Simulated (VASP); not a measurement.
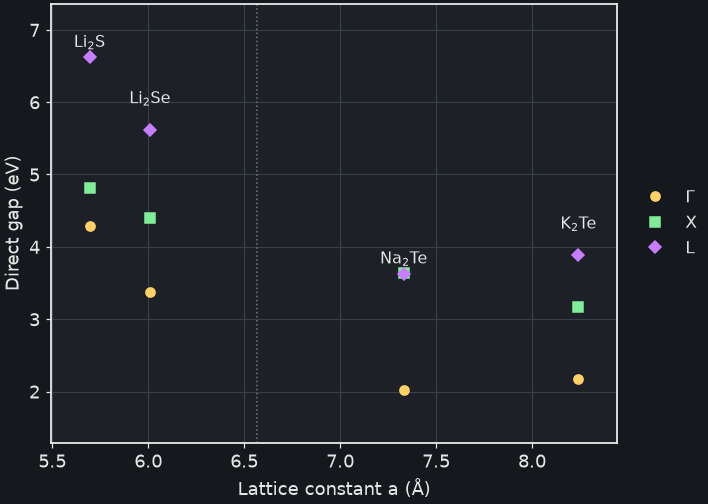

Direct gap at each named k point, for five antifluorite-type crystals against the lattice constant, each in the cell that this method relaxed. All by VASP with PBE, without spin-orbit coupling, no moments; potentials: VASP PAW PBE potentials, release 64 (Li_sv, S) (Li2S); VASP PAW PBE potentials, release 64 (Se, Li) (Li2Se); VASP PAW PBE potentials, release 64 (Na_pv, S) (Na2S); VASP PAW PBE potentials, release 64 (Na_pv, Te) (Na2Te); VASP PAW PBE potentials, release 64 (K_sv, Te) (K2Te).

| compound | a (Å) | k mesh | Γ (eV) | X (eV) | L (eV) | smallest gap found (eV) |
| --- | --- | --- | --- | --- | --- | --- |
| Li2S | 5.696 | 8×8×8 | 4.28 | 4.81 | 6.63 | 3.39 |
| Li2Se | 6.010 | 8×8×8 | 3.37 | 4.40 | 5.62 | 2.98 |
| Na2Te | 7.333 | 6×6×6 | 2.03 | 3.64 | 3.62 | 2.03 |
| K2Te | 8.241 | 6×6×6 | 2.17 | 3.17 | 3.89 | 2.13 |

Na2S (a = 6.567 Å, dotted line) is left out. Estimate its value at Γ.

A straight line through the other values at Γ gives 3.17 eV. The run gives 2.45 eV at Γ, 4.29 eV at X and 4.87 eV at L, so the line misses by 0.72 eV: a straight line in the lattice constant doesn't capture this level.

Does the value at Γ follow the lattice constant?

Loosely: it tends to fall by about 0.8 eV per Å (correlation −0.84). More than one element changes from compound to compound, so size isn't the only cause. The lowest value is 2.03 eV (Na2Te) and the highest 4.28 eV (Li2S).

LDA, GGA and most meta-GGA functionals understate gaps. Spin-orbit coupling is left out, which matters for Te and Se. Na2S, Na2Te and K2Te: the cell comes from a database of computed structures, and whether it is the stable form of this composition wasn't checked. The cell was derived from a database entry in an earlier step, so it needn't be the measured one. Li2S: the cell was built by a generator and needn't be a form met in nature. In Li2S, Li2Se and K2Te the smallest gap is indirect or lies off these points.

Run times: 5 timed runs behind this (PBE cell relaxation; inputs of 3 atoms) took 13 s to 2.4 min of wall time each (median 42 s), on one MPI rank of various AMD EPYC and Intel Xeon processors. Launch command: `mpirun -np 1 vasp_std > vasp.out`. The hosts were shared with other jobs, which can slow a run.
